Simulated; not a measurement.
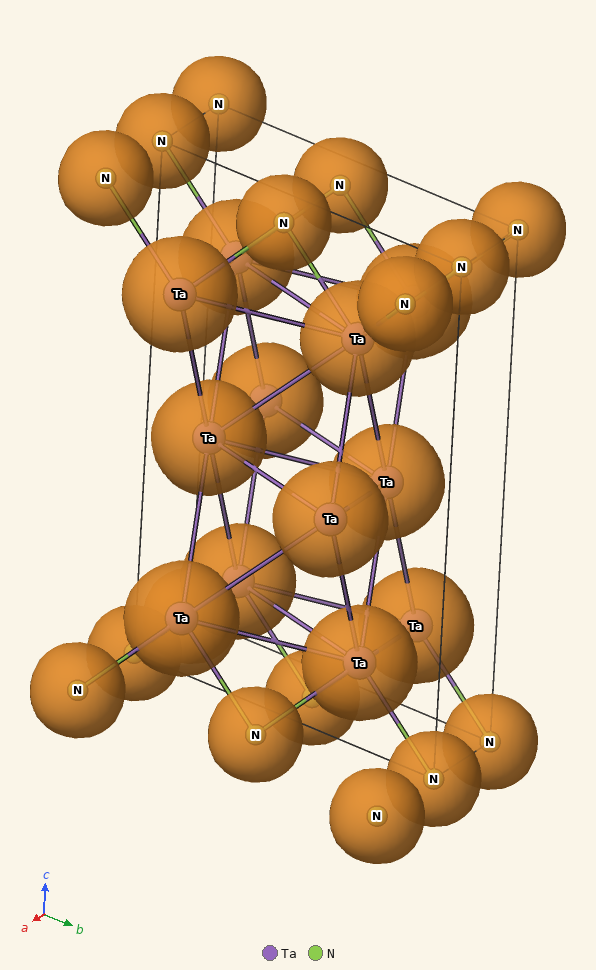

Ta₃N. Isosurface of the valence electron density at 1 e/Å³ (orange), seen slightly off an axis. Sticks mark near contacts.

Space group P-3m1; a cell that goes back to a database of computed crystals (as listed there, or changed since), not necessarily the ambient phase.

Theory: DFT PBEsol, scalar-relativistic, plane waves, PAW.

The density is the valence pseudo-density of a PAW calculation; it isn't the true density close to the nuclei.

Input

```
crystal:
  lattice:
    - [-3.0005045844, 0.0, 0.0]
    - [0.0, 5.1970263885, 0.0]
    - [1.5002522922, -2.5985131942, -7.4499251172]
  atoms:
    - { symbol: Ta, position: [0.25, 0.25, 0.5] }
    - { symbol: Ta, position: [0.75, 0.75, 0.5] }
    - { symbol: Ta, position: [0.9137070058, 0.2470403391, 0.8274140116] }
    - { symbol: Ta, position: [0.4137070058, 0.7470403391, 0.8274140116] }
    - { symbol: Ta, position: [0.0862929942, 0.7529596609, 0.1725859884] }
    - { symbol: Ta, position: [0.5862929942, 0.2529596609, 0.1725859884] }
    - { symbol: "N", position: [0.5, 0.5, 1.0] }
    - { symbol: "N", position: [0.0, 0.0, 1.0] }
basis:
  ecutwfc: 420
kpoints:
  mp_grid: { grid: [12, 12, 12] }
hamiltonian:
  xc: pbesol
scf:
  occupations: { method: gaussian, width: 0.15 }
output:
  forces: true
  stress: true
  eigenvalues: true
  write_density: true
  write_potential: true
  elf: true
  volumetric_format: npy
```

Run with:

```sh
dft run input.yaml --threads 2 --pin off --max-ram 5120MiB --backend cpu --events-out ev --progress --plain --runs-dir out
```

Question: Which contacts does the surface bridge?

Answer: At this value the density breaks into separate islands; it holds about 60 % of the electrons treated as valence (semicore included). It bridges none of the near contacts. It is pinched off along the sampled Ta–N (2.16 Å), Ta–Ta (2.99 Å) and Ta–Ta (3.10 Å) contacts. On the grid the lowest density along these lines, outside the cores, is 0.61 e/Å³ (Ta–N, 2.16 Å), 0.27 e/Å³ (Ta–Ta, 2.99 Å) and 0.24 e/Å³ (Ta–Ta, 3.10 Å).

Question: Does the calculation give a band gap?

Answer: It has no gap at the Fermi level in this calculation; for some compounds with open d or f shells that is a failure of the functional, or of the magnetic order tried, and not a property.

Run time: the PBEsol single point behind this (8 atoms in its input) took 67 s of wall time on 2 threads of Intel Xeon 6975P-C (Granite Rapids), with a peak memory of 1.9 GiB. The host was shared, so the time is rough. The program was a development build.
